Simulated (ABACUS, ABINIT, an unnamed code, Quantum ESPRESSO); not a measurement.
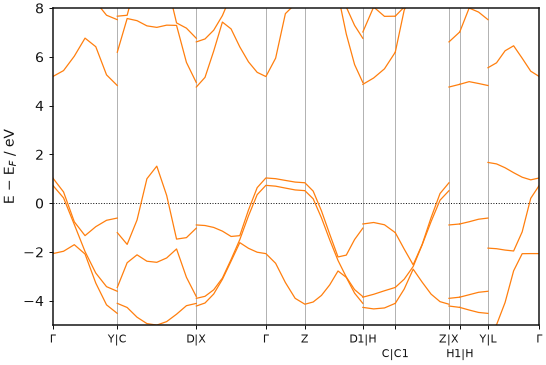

Band structure. Energies are counted from the Fermi level. The path has few k points, so lines between them are rough.

### Which system does the plot belong to?
A. rocksalt NaCl, space group Fm-3m, 2 atoms in the primitive cell (cubic a = 5.588 Å); TB-mBJ
B. I, space group Fmmm, 1 atom in the primitive cell (a = 4.57 Å, b = 4.48 Å, c = 3.23 Å, α = 70.58°, β = 67.69°, γ = 41.73°); r2SCAN
C. rocksalt MnO, space group Fm-3m (No. 225), 2 atoms in the primitive cell (cubic a = 4.448 Å); PBEsol
D. CaC₂, space group I4/mmm, 3 atoms in the primitive cell (a = 3.869 Å, c = 6.404 Å (tetragonal axes)); r2SCAN

B. A metal: bands cross the Fermi level along this path. At Z the nearest levels lie 4.14 eV below and 0.52 eV above the Fermi level.

Level of theory: r2SCAN, SG15 PBE 1.2, no spin polarisation, no spin-orbit coupling, 9×9×9 k mesh, 1020 eV cutoff, Fermi-Dirac smearing of 0.05 eV; code Quantum ESPRESSO 7.5.

The potentials were made for another functional. An odd number of electrons without spin polarisation forces a metal. Spin-orbit coupling is left out, which matters for I. Bands are joined in order of energy, so crossings between the computed points show as kinks or gaps. In reduced coordinates of the cell that was run, Y is (0.5, 0, 0.5), C is (0.5, 0.114, 0.614), D is (0.05, 0.5, 0.55), X is (0, 0.5, 0.5), Z is (0.5, 0.5, 0), D1 is (0.95, 0.5, 0.45), H is (0.862, 0.362, 0.5), C1 is (0.5, 0.886, 0.386), H1 is (0.138, 0.638, 0.5) and L is (0.5, 0.5, 0.5).

Cost: r2SCAN band structure in Quantum ESPRESSO, 6.9 min on 2 MPI ranks. Each time covers all that its run computed. The hosts were shared, so the times are rough. One program was a development build of the unnamed code.
